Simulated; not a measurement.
# Single-point calculation, with input and output: AlCo4

AlCo4 (5 atoms in the cell), computed with DFT PBE, scalar-relativistic, plane waves, PAW, spin-polarised.

The structure derives from a Materials Project entry. Figures and captions count atoms from 1; the log counts them from 0 in places.

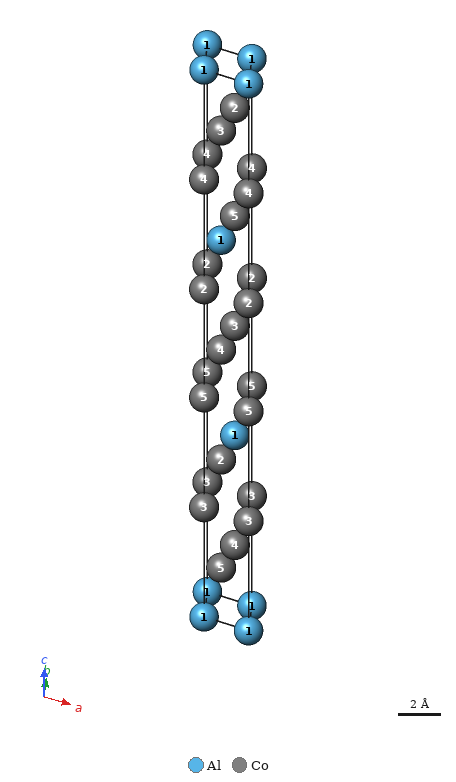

The structure as given in the input (spheres-only view of the cell 3 times as large as that of the calculation, set on its symmetry axes, seen at an oblique angle; atoms are numbered from 1 in the order of the input).

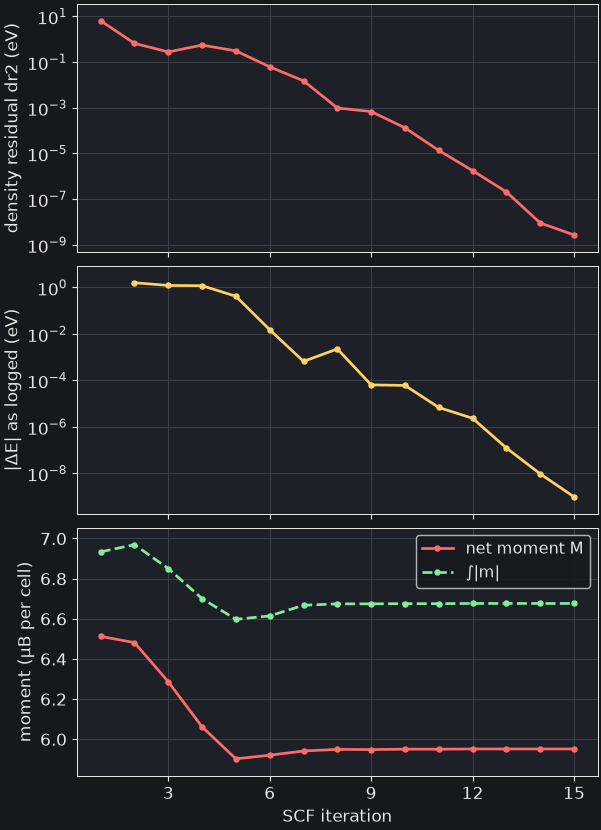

Convergence of the self-consistent field: density residual dr2, size of the energy change and magnetic moment against the SCF iteration. The residual falls almost steadily, with no more than small rises. The net moment goes from 6.5 to 6.0 μB per cell.

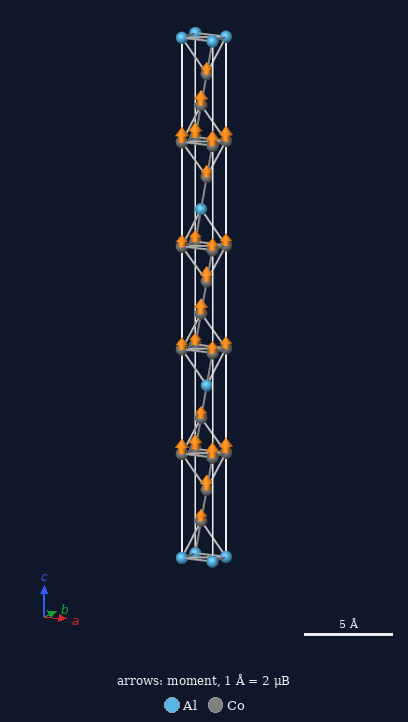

Magnetic moments of the sites as orange arrows (ball-and-stick view of the cell 3 times as large as that of the calculation, set on its symmetry axes, seen slightly off an axis); small moments hardly show. The run is collinear, so the axis drawn is arbitrary. Site moments: Co3, Co4 (1.76 μB); Co2, Co5 (1.38 μB); Al1 (−0.05 μB). They are counted near the atoms and needn't add up to the moment of the cell. Atoms are counted from 1 in the order of the input.

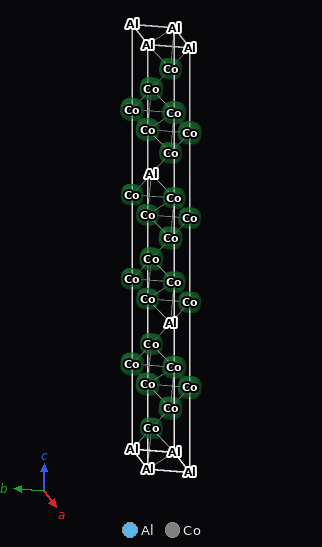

Isosurfaces of the spin density at +0.2 (green) and −0.2 e/Å³ (red), seen at an oblique angle. Sticks mark near contacts. The outline is the cell set on symmetry axes. The cell of the calculation (5 atoms) carries 6.0 μB net. Only one sign reaches the isovalue. The plotted fields are those of the smooth pseudo-waves, so they aren't physical inside the PAW spheres.

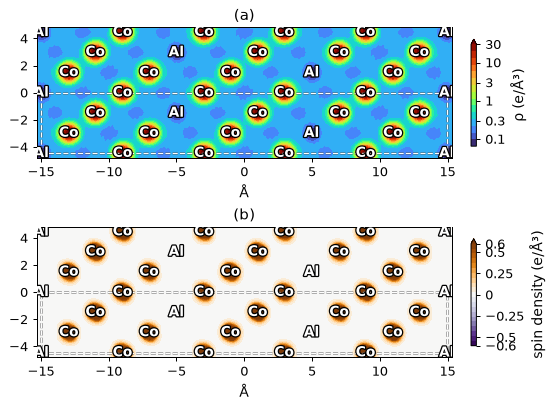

(a) valence charge density (pseudo); (b) spin density (up minus down) on the (110) plane of the conventional cell. Atoms in the plane: Al and Co. Co–Co (2.45 Å): ρ at the midpoint is about 0.35 e/Å³. Al–Co (2.52 Å): the density is about 0.31 e/Å³ at the midpoint. Co–Co (2.50 Å): ρ is about 0.33 e/Å³ halfway. Away from the nuclei the density in this plane falls to 0.17 e/Å³ at its lowest. The cell of the calculation (5 atoms) carries 6.0 μB net.

These pictures come from the run below.

Input
```yaml
crystal:
  lattice:
    - [1.2893368271, 0.7443989642, 9.9743618604]
    - [-1.2893368271, 0.7443989642, 9.9743618604]
    - [0.0, -1.4887979284, 9.9743618604]
  atoms:
    - { symbol: Al, position: [0.0, 0.0, 0.0] }
    - { symbol: Co, position: [0.598855, 0.598855, 0.598855], spin: 1.54 }
    - { symbol: Co, position: [0.200321, 0.200321, 0.200321], spin: 1.95 }
    - { symbol: Co, position: [0.799679, 0.799679, 0.799679], spin: 1.95 }
    - { symbol: Co, position: [0.401145, 0.401145, 0.401145], spin: 1.54 }
basis:
  ecutwfc: 420
kpoints:
  mp_grid: { grid: [18, 18, 18] }
hamiltonian:
  xc: pbe
scf:
  occupations: { method: gaussian, width: 0.1 }
output:
  forces: true
  stress: true
  eigenvalues: true
  populations: true
  write_density: true
  write_potential: true
  elf: true
  volumetric_format: npy
magnetization:
  spin_polarized: true
```

Run as:
```bash
dft run input.yaml --threads 1 --pin off --max-ram 2560MiB --backend cpu --events-out ev --progress --plain --runs-dir out
```

Output
```
basis.fft_grid_basis auto: the FFT boxes are laid along the combinations [[1, -1, 0], [0, 1, 0], [0, -1, 1]] of the cell's own vectors, 2.579, 10.085 and 2.579 Å long. The dense box has 18×72×18 points. Along the cell's own vectors, as sized, it would have 72×72×72, 16.00 times as many. Of the 12 symmetry operations that the crystal satisfies within crystal.symmetry.tolerance (time reversal apart; of a slab, those that keep its plane) the dense box along the cell's own vectors carries 12, and the one as laid loses 8 of those. basis.fft_grid_basis: typed keeps the cell's own vectors: state it where this run's energies or levels are differenced outside the engine with another run's, or held beside a run that keeps those vectors. Those combinations have planes normal to reciprocal vector 3, as the cell's own vectors have. Each planar average written beside output.write_density, output.write_potential has a row for each plane of the box: 18. The volumetric files lie along those combinations, not along the cell's own vectors: a cube or XSF file states them, and fields.json those of NumPy files.
Engine: dft, x86_64-unknown-linux-gnu
Pseudopotentials: kind: paw
Pseudopotential: Al, paw, valence charge 3, recommended cutoff 420 eV (normal), Al.paw
Pseudopotential: Co, paw, valence charge 17, recommended cutoff 420 eV (normal), Co.paw
Functional definition: PBE
  parameter kappa = 0.804
  parameter beta = 0.06672455060314922
  exchange = pbe_x(kappa = kappa, mu = beta*pi^2/3)
  correlation = pbe_c(beta = beta)
Crystal: 5 atoms, lattice volume = 57.439 Å³
Basis set: ecut = 420 eV, 1143 PW (Γ), FFT grids on a1−a2, a2, −a2+a3, exchange–correlation on 36×144×36 points (8 copies of the dense FFT grid, shifted against one another)
Bands: 47, of which v1, the nominal top of the filled ones, is band 36 counted from 1 (35 counted from 0)
Symmetry: 12 space group operations
Space group: R-3m (ITA 166), of the structure as read, at distance tolerance 3.9e-5 Å
Magnetic group: BNS 166.97 (UNI 1327), of the structure as read, at distance tolerance 3.9e-5 Å
k-points: 580 of 5832
Non-local potential: Al, projectors of the file, l = 0: 2, l = 1: 2, l = 2: 1
Non-local potential: Co, projectors of the file, l = 0: 3, l = 1: 2, l = 2: 3, l = 3: 1
PAW form: soft (Blöchl's): semilocal exchange-correlation on the pseudo side does not see the compensation charge
PAW one-centre angular grid: Al, 110 points (default); XC on 64 Gauss nodes
PAW one-centre angular grid: Co, 590 points (default); XC on 64 Gauss nodes
Initial density: superposition of atomic densities (chi_scale 0.1, normalization cell)
Starting moments: Σ|m| = 6.98 μB on 4 of 5 sites
Initial wavefunctions: pseudopotential atomic-orbital guess
Functional: x = pbe(κ = 0.804, μ = 0.2195149727645171), c = pbe(β = 0.06672455060314922)
SCF iter   1: F=—  HF=-21041.055355 eV  |F-HF|=—  |Δ(HF+E_count)|=         —  Δρ=8.29e-2 (↑3.66e-2 ↓8.29e-2)  dr2=6.43e0  dr2_m=3.83e-1  M=6.512 μB ∫|m|=6.933 μB  β_m=0.30  ethr=3.10e-3  ⟨swp⟩=5.7  Hψ=185175  notcnv=0  defer=299
Mixer restart at iter 1: flushing history
preconditioner: auto → Kerker (q_TF=auto, 2.826 Å⁻¹)  [metal: Δε(μ)=0.001 eV  Ē_g=7.417 eV  σ=0.100 eV  W_gap=0.01  n_scr=14 (ndim 8)  ℏωp=30.6 eV  f_vac=0.000  D(μ)=4.97/eV (n_scr^D=66)]
spin=Collinear: Kerker preconditioning applied to the charge; magnetization (m = ρ↑ − ρ↓) channel mixes plain (no charge-response kernel on spin).
SCF iter   2: F=—  HF=-21039.459854 eV  |F-HF|=—  |Δ(HF+E_count)|=    1.60e0  Δρ=3.10e-2 (↑1.73e-2 ↓3.10e-2)  dr2=6.60e-1  dr2_m=2.47e-1  M=6.481 μB ∫|m|=6.969 μB  β_m=0.35  ethr=3.10e-3  ⟨swp⟩=2.2  Hψ=89966  notcnv=0  defer=4496
SCF iter   3: F=—  HF=-21040.677543 eV  |F-HF|=—  |Δ(HF+E_count)|=    1.22e0  Δρ=1.64e-2 (↑1.64e-2 ↓1.12e-2)  dr2=2.78e-1  dr2_m=5.11e-2  M=6.286 μB ∫|m|=6.850 μB  β_m=0.55  ethr=9.29e-4  ⟨swp⟩=2.0  Hψ=65234  notcnv=0  defer=4505
SCF iter   4: F=—  HF=-21041.865107 eV  |F-HF|=—  |Δ(HF+E_count)|=    1.19e0  Δρ=1.53e-2 (↑1.41e-2 ↓1.53e-2)  dr2=5.53e-1  dr2_m=6.05e-3  M=6.061 μB ∫|m|=6.700 μB  β_m=0.77  ethr=3.91e-4  ⟨swp⟩=2.4  Hψ=82580  notcnv=0  defer=4505
SCF iter   5: F=—  HF=-21042.282552 eV  |F-HF|=—  |Δ(HF+E_count)|=   4.17e-1  Δρ=1.40e-2 (↑8.98e-3 ↓1.40e-2)  dr2=3.10e-1  dr2_m=5.70e-3  M=5.902 μB ∫|m|=6.597 μB  β_m=0.59  ethr=3.91e-4  ⟨swp⟩=2.2  Hψ=107513  notcnv=0  defer=4470
SCF iter   6: F=—  HF=-21042.267494 eV  |F-HF|=—  |Δ(HF+E_count)|=   1.51e-2  Δρ=3.07e-3 (↑3.07e-3 ↓3.02e-3)  dr2=6.19e-2  dr2_m=2.28e-3  M=5.920 μB ∫|m|=6.614 μB  β_m=0.79  ethr=3.91e-4  ⟨swp⟩=2.7  Hψ=83688  notcnv=0  defer=4594
SCF iter   7: F=—  HF=-21042.268150 eV  |F-HF|=—  |Δ(HF+E_count)|=   6.55e-4  Δρ=3.09e-3 (↑1.97e-3 ↓3.09e-3)  dr2=1.51e-2  dr2_m=2.08e-4  M=5.941 μB ∫|m|=6.667 μB  β_m=0.75  ethr=8.72e-5  ⟨swp⟩=1.2  Hψ=55961  notcnv=0  defer=4594
SCF iter   8: F=—  HF=-21042.265903 eV  |F-HF|=—  |Δ(HF+E_count)|=   2.25e-3  Δρ=1.23e-3 (↑4.42e-4 ↓1.23e-3)  dr2=9.74e-4  dr2_m=1.66e-4  M=5.949 μB ∫|m|=6.674 μB  β_m=0.88  ethr=2.12e-5  ⟨swp⟩=2.0  Hψ=71051  notcnv=0  defer=4576
SCF iter   9: F=—  HF=-21042.265967 eV  |F-HF|=—  |Δ(HF+E_count)|=   6.37e-5  Δρ=7.90e-4 (↑2.14e-4 ↓7.90e-4)  dr2=6.83e-4  dr2_m=5.07e-5  M=5.948 μB ∫|m|=6.674 μB  β_m=0.94  ethr=1.37e-6  ⟨swp⟩=2.0  Hψ=75913  notcnv=0  defer=4561
SCF iter  10: F=—  HF=-21042.266027 eV  |F-HF|=—  |Δ(HF+E_count)|=   6.05e-5  Δρ=3.57e-4 (↑1.64e-4 ↓3.57e-4)  dr2=1.32e-4  dr2_m=5.94e-6  M=5.950 μB ∫|m|=6.675 μB  β_m=0.97  ethr=9.62e-7  ⟨swp⟩=1.0  Hψ=54560  notcnv=0  defer=4561
SCF iter  11: F=—  HF=-21042.266034 eV  |F-HF|=—  |Δ(HF+E_count)|=   6.78e-6  Δρ=1.35e-4 (↑3.69e-5 ↓1.35e-4)  dr2=1.35e-5  dr2_m=1.90e-6  M=5.950 μB ∫|m|=6.675 μB  β_m=0.98  ethr=1.86e-7  ⟨swp⟩=2.4  Hψ=70511  notcnv=0  defer=4559
SCF iter  12: F=—  HF=-21042.266036 eV  |F-HF|=—  |Δ(HF+E_count)|=   2.32e-6  Δρ=4.84e-5 (↑3.46e-5 ↓4.84e-5)  dr2=1.76e-6  dr2_m=3.66e-7  M=5.951 μB ∫|m|=6.676 μB  β_m=0.86  ethr=1.91e-8  ⟨swp⟩=2.0  Hψ=73213  notcnv=0  defer=4559
SCF iter  13: F=—  HF=-21042.266036 eV  |F-HF|=—  |Δ(HF+E_count)|=   1.22e-7  Δρ=1.26e-5 (↑6.22e-6 ↓1.26e-5)  dr2=2.06e-7  dr2_m=9.41e-9  M=5.951 μB ∫|m|=6.676 μB  β_m=0.93  ethr=2.47e-9  ⟨swp⟩=2.3  Hψ=73500  notcnv=0  defer=4559
SCF iter  14: F=—  HF=-21042.266036 eV  |F-HF|=—  |Δ(HF+E_count)|=   9.38e-9  Δρ=3.64e-6 (↑6.83e-7 ↓3.64e-6)  dr2=9.01e-9  dr2_m=1.99e-9  M=5.951 μB ∫|m|=6.676 μB  β_m=0.96  ethr=2.89e-10  ⟨swp⟩=2.2  Hψ=74244  notcnv=0  defer=4559
SCF iter  15: F=-21042.266036 eV  HF=-21042.266036 eV  |F-HF|=2.58e-9  |Δ(HF+E_count)|=  9.57e-10  Δρ=1.31e-6 (↑6.94e-7 ↓1.31e-6)  dr2=2.69e-9  dr2_m=6.22e-11  M=5.951 μB ∫|m|=6.676 μB  ethr=1.27e-11  ⟨swp⟩=10.5  Hψ=332611  notcnv=0
SCF 1 converged in 15 iterations: F = -21042.266036 eV  dr2 = 2.69e-9
  greatest PAW one-centre occupation: 1.001 electrons in one spin orbital (limit 2), on the Co atom at site 3 (counted from 0), in its partial waves of l = 1
SCF converged after 15 iterations
Magnetization: 5.9506 μB (38.4753 up, 32.5247 down)
Absolute magnetization: 6.6769 μB (∫|ρ↑−ρ↓|, with the PAW one-centre terms)
Spin contamination: 0.1281 ħ² per cell (⟨S²⟩ above its minimum at these occupations)
Per-site moments (μB) at R_I (Å): [(-0.05027163674328984, 1.0381491095406075), (1.3812373012480144, 1.0123442757361474), (1.764773482180771, 1.0123442757361474), (1.7647734821807695, 1.0123442757361485), (1.381237301248016, 1.0123442757361485)]
Free energy (F): -21042.266036 eV
Harris-Foulkes:  -21042.266036 eV  (|F-HF|=2.58e-9)
Internal energy: -21042.240418 eV  (E = F + TS)
E sigma→0 (E₀):  -21042.253227 eV
Entropy (-TS):   -0.025618 eV (-5.124 meV/atom)
Fermi energy:    16.418337 eV
--- Per-component energies (eV) ---
  E_band       = -1098.020193
  E_kinetic    = 1838.761555
  E_local      = -15988.558065  (includes V_loc(G=0)·N_el)
  E_nonlocal   = 1828.644176
  E_hartree    = 7016.317513
  E_xc         = -676.227085
  E_vxc        = -850.228571  (∫ρ·V_xc dr)
  E_paw        = -6529.039775  (= ΣΔE_a)
  E_vpaw       = -1959.266838  (= ΣTr[D̂ρ^β])
  E_aug_tail   = 0.000316  (compensation charges beyond the density's cutoff)
  E_ewald      = -8532.139054
  E_smearing   = -0.025618  (= −TS)
  E_closure    = -0.000000  (closes the sum)
  Σ components = -21042.266036   (vs F -21042.266036, Δ=0.00e0)
--- Forces (eV/Å), atoms counted from 1 ---
  atom   1  Al     0.00000000     0.00000000     0.00000000
  atom   2  Co     0.00000000     0.00000000    -0.06204478
  atom   3  Co     0.00000000    -0.00000000    -0.01499055
  atom   4  Co     0.00000000     0.00000000     0.01499055
  atom   5  Co     0.00000000    -0.00000000     0.06204478
  max |Σ_I F_I| component: 6.94e-18 eV/Å
--- Stress (GPa, compression-positive) ---
       -0.274061       0.000000       0.000000
        0.000000      -0.274061      -0.000000
        0.000000      -0.000000       0.983907
  P = ⅓ Tr σ = 0.1453 GPa (1.453 kbar)
--- Band table (eV; the first three rows and the last of 1160) ---
  k-point 0 ↑: bands = ["-79.7937", "-79.7692", "-79.3816", "-79.3815", "-43.1031", "-42.9662", "-42.9633", "-42.9633", "-42.9402", "-42.9402", "-42.6026", "-42.6026", "-42.6026", "-42.6026", "-42.5445", "-42.5394", "5.5712", "8.3541", "8.6729", "11.1849", "11.5337", "13.4828", "13.5841", "13.5841", "13.7075", "13.7075", "13.8594", "13.9225", "13.9225", "14.0570", "14.0570", "14.1449", "14.6819", "14.6819", "14.7687", "14.7687", "14.9877", "15.2184", "15.2184", "15.5475", "15.5475", "21.3099", "24.5182", "31.4107", "31.4107", "31.6380", "32.8662"]
  k-point 1 ↑: bands = ["-79.7928", "-79.7687", "-79.3809", "-79.3809", "-43.1015", "-42.9758", "-42.9648", "-42.9587", "-42.9452", "-42.9412", "-42.6075", "-42.6075", "-42.6039", "-42.6038", "-42.5439", "-42.5391", "5.6616", "8.4426", "8.7757", "11.2527", "11.6026", "13.4341", "13.5444", "13.6248", "13.7228", "13.7350", "13.7775", "13.8906", "13.9559", "14.0247", "14.0945", "14.0970", "14.5980", "14.6460", "14.6736", "14.7891", "14.8885", "15.2203", "15.4125", "15.5510", "15.8472", "21.4211", "24.5572", "30.1336", "30.9667", "31.5638", "32.9447"]
  k-point 2 ↑: bands = ["-79.7903", "-79.7672", "-79.3790", "-79.3790", "-43.0971", "-42.9929", "-42.9690", "-42.9604", "-42.9554", "-42.9441", "-42.6217", "-42.6214", "-42.6073", "-42.6073", "-42.5422", "-42.5383", "5.9311", "8.7055", "9.0758", "11.4475", "11.7928", "13.3175", "13.4181", "13.6065", "13.6110", "13.7419", "13.8044", "13.8138", "13.9557", "14.0484", "14.1535", "14.2013", "14.2912", "14.5595", "14.6014", "14.8114", "14.8929", "15.2255", "15.5605", "15.8349", "16.3503", "21.7428", "24.6797", "27.9615", "30.1484", "31.3235", "33.0195"]
  k-point 579 ↓: bands = ["-77.7176", "-77.7163", "-77.6525", "-77.6278", "-41.1547", "-41.1181", "-40.9662", "-40.8991", "-40.8991", "-40.8968", "-40.8968", "-40.8503", "-40.8503", "-40.8490", "-40.8275", "-40.8275", "5.5047", "7.8358", "10.1262", "10.1538", "12.4221", "14.0728", "15.2071", "15.2184", "15.2184", "15.3080", "15.3080", "15.4270", "15.4695", "15.4695", "15.4739", "15.4739", "15.8941", "16.4728", "16.4728", "16.6390", "16.6390", "16.8208", "16.8208", "17.2975", "17.2975", "20.7075", "27.2119", "28.7345", "31.3680", "31.3680", "33.8526"]
--- Löwdin populations: 5 sites ---
  site symbol       q [e]    m [muB]
     0     Al      3.2853    -0.1047
     1     Co     16.6822     1.3672
     2     Co     16.7494     1.7606
     3     Co     16.7494     1.7606
     4     Co     16.6822     1.3672
  spilling = 0.011992 (of n_electrons = 71.000000)
```

Summary

| quantity | value |
| --- | --- |
| outcome | converged |
| space group (tolerance 0.01 Å) | R-3m (166) |
| electrons treated | 71 |
| free energy | −21042.2660 eV |
| Fermi energy | 16.418 eV |
| gap on the k-point mesh | none (metallic) |
| net moment of the cell | 5.95 μB |
| integrated absolute moment | 6.68 μB |
| pressure | 0.15 GPa |
| largest force (length of the vector) | 0.062 eV/Å |
| hardware | 1 thread of AMD EPYC (Zen 3), 32 GiB of memory available, shared host |
| wall time | 5.2 min |
| peak memory | 2 GiB |
